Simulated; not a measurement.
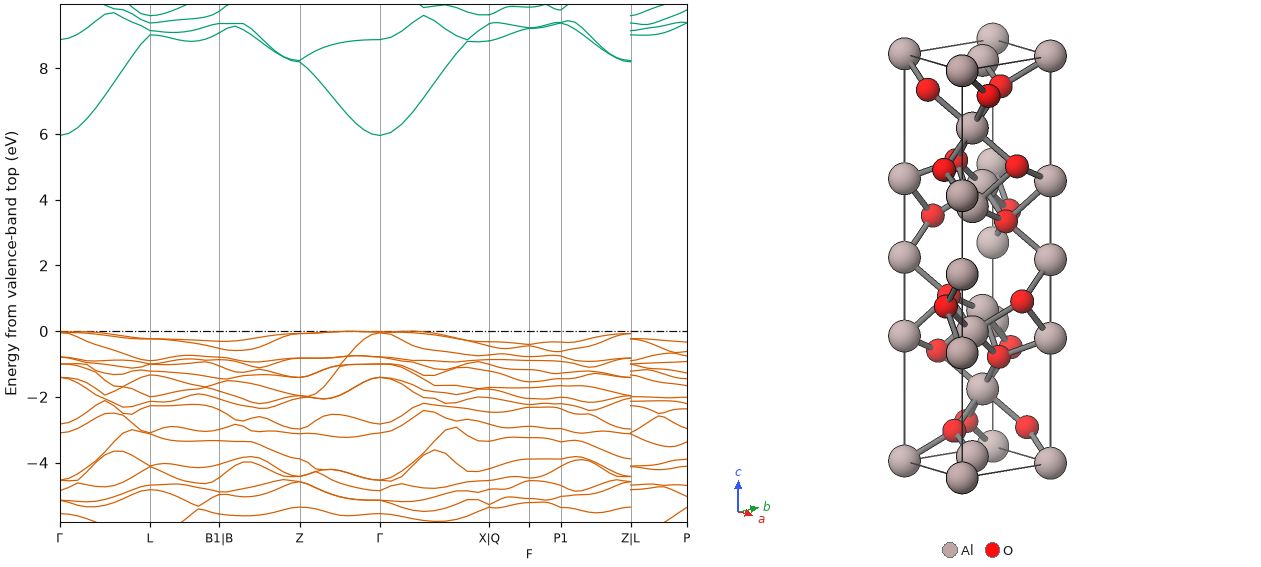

Band structure, beside the structure. Energies are counted from the top of the valence band.

This input was run:

```yaml
crystal:
  lattice:
    - [2.3988000139, 1.3849478338, 4.4627087]
    - [-2.3988000139, 1.3849478338, 4.4627087]
    - [0.0, -2.7698956675, 4.4627087]
  atoms:
    - { symbol: Al, position: [0.69319815, 0.69319815, 0.69319815] }
    - { symbol: Al, position: [0.30680185, 0.30680185, 0.30680185] }
    - { symbol: Al, position: [0.5, 0.5, 0.5] }
    - { symbol: Al, position: [0.0, 0.0, 0.0] }
    - { symbol: O, position: [0.10797252, 0.39603771, 0.72036147] }
    - { symbol: O, position: [0.27963853, 0.89202748, 0.60396229] }
    - { symbol: O, position: [0.60396229, 0.27963853, 0.89202748] }
    - { symbol: O, position: [0.39603771, 0.72036147, 0.10797252] }
    - { symbol: O, position: [0.72036147, 0.10797252, 0.39603771] }
    - { symbol: O, position: [0.89202748, 0.60396229, 0.27963853] }
hamiltonian:
  xc: pbesol
  pseudopotentials: { kind: paw }
kpoints:
  mp_grid: { grid: [5, 5, 5] }
  band_path:
    path:
      - [[0.0, 0.0, 0.0], [0.5, 0.0, 0.0], [0.5, 0.2308730922, -0.2308730922]]
      - [[0.7691269078, 0.5, 0.2308730922], [0.5, 0.5, 0.5], [0.0, 0.0, 0.0], [0.3654365461, 0.0, -0.3654365461]]
      - [[0.6345634539, 0.3654365461, 0.0], [0.5, 0.5, 0.0], [0.6345634539, 0.6345634539, 0.2308730922], [0.5, 0.5, 0.5]]
      - [[0.5, 0.0, 0.0], [0.7691269078, 0.3654365461, 0.3654365461]]
    npoints: 10
scf:
  occupations: { method: fermi_dirac, width: 0.05 }
  n_extra_bands: 25
output:
  forces: true
  stress: true
  eigenvalues: true
  fatbands: true
```

System: Al₂O₃, space group R-3, 10 atoms in the primitive cell.

Level of theory: PBEsol, built-in PAW, no spin polarisation, no spin-orbit coupling, 5×5×5 k mesh, 420 eV cutoff, Fermi-Dirac smearing of 0.05 eV.

**Metal, semiconductor or insulator, and what is the gap?**

An insulator. The gap along this path is 5.95 eV, from the valence-band top between Γ and X to the conduction-band bottom at Γ; the smallest direct gap, at Γ, is only slightly larger at 5.98 eV. At Γ the top valence band lies only 0.02 eV lower.

**How much do the top valence band and the lowest conduction band disperse along the path?**

The top valence band spans 0.4 eV and the lowest conduction band 3.4 eV.

**What are the direct gaps at P1, P and L?**

The direct gaps are 9.71 eV at P1, 9.71 eV at P and 9.25 eV at L.

The PAW data sets were made with another functional. LDA, GGA and most meta-GGA functionals understate gaps. The usual form of Al2O3 is corundum. In reduced coordinates of the cell that was run, L is (0.5, 0, 0), B1 is (0.5, 0.231, −0.231), B is (0.769, 0.5, 0.231), Z is (0.5, 0.5, 0.5), X is (0.365, 0, −0.365), Q is (0.635, 0.365, 0), F is (0.5, 0.5, 0), P1 is (0.635, 0.635, 0.231) and P is (0.769, 0.365, 0.365).

Timing: a run of the PBEsol band structure behind this (10 atoms in its input) took 6.2 s on 4 threads of Arm Neoverse V2, with a peak memory of 0.47 GiB. The command was `dft run input.yaml --threads 4 --pin off --max-ram 11264MiB --backend cpu --events-out ev --progress --plain --runs-dir out`. The host was shared with other jobs. The program was a development build.
